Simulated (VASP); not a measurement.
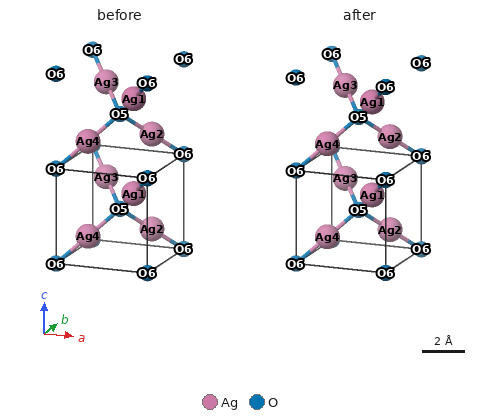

The structure of solid Ag2O (set up in Pn-3m) before (left) and after (right) a relaxation, at one scale.

The picture is a ball-and-stick view of the cell of the calculation, repeated 1 × 1 × 2 with one cell outlined, seen slightly off an axis.

The run lets cell and atoms move.

The calculation used VASP 6.6.1, Kohn-Sham DFT of a periodic cell, PBEsol, VASP PAW PBE potentials, recommended.

The input:
```
PREC = Accurate
ENCUT = 600
EDIFF = 1E-6
ISMEAR = -1
SIGMA = 0.05
LREAL = F
LASPH = T
NELM = 60
ALGO = Normal
ISIF = 3
LWAVE = F
LCHARG = F
GGA = PS
IBRION = 2
NSW = 40
EDIFFG = -0.005
PSTRESS = 50
```

Command:
```bash
cat potpaw_PBE.64/Ag/POTCAR potpaw_PBE.64/O/POTCAR > POTCAR
mpirun -np 1 vasp_std > vasp.out
```

> Describe what moved and what it gained.

No atom moves by more than 0.005 Å relative to the cell. The drawn cell changes as follows: a = b = c 4.718 → 4.626 Å (−2.0 %); the volume changes by −5.8 %. Among the contacts that change: Ag1–O5 2.043 → 2.003 Å. The space group stays Pn-3m (No. 224). After 2 geometry steps the energy has risen by 12.0 meV per atom. With the target pressure of 5 GPa, the enthalpy E + pV changes by −19.5 meV per atom. All forces vanish by symmetry, so only the cell relaxes. The pressure goes from −0.83 to 4.99 GPa.

Cost: the PBEsol cell relaxation behind this (6 atoms in its input) took 1.7 min of wall time on one MPI rank of Intel Xeon Platinum 8488C (Sapphire Rapids). The host was shared with other jobs.
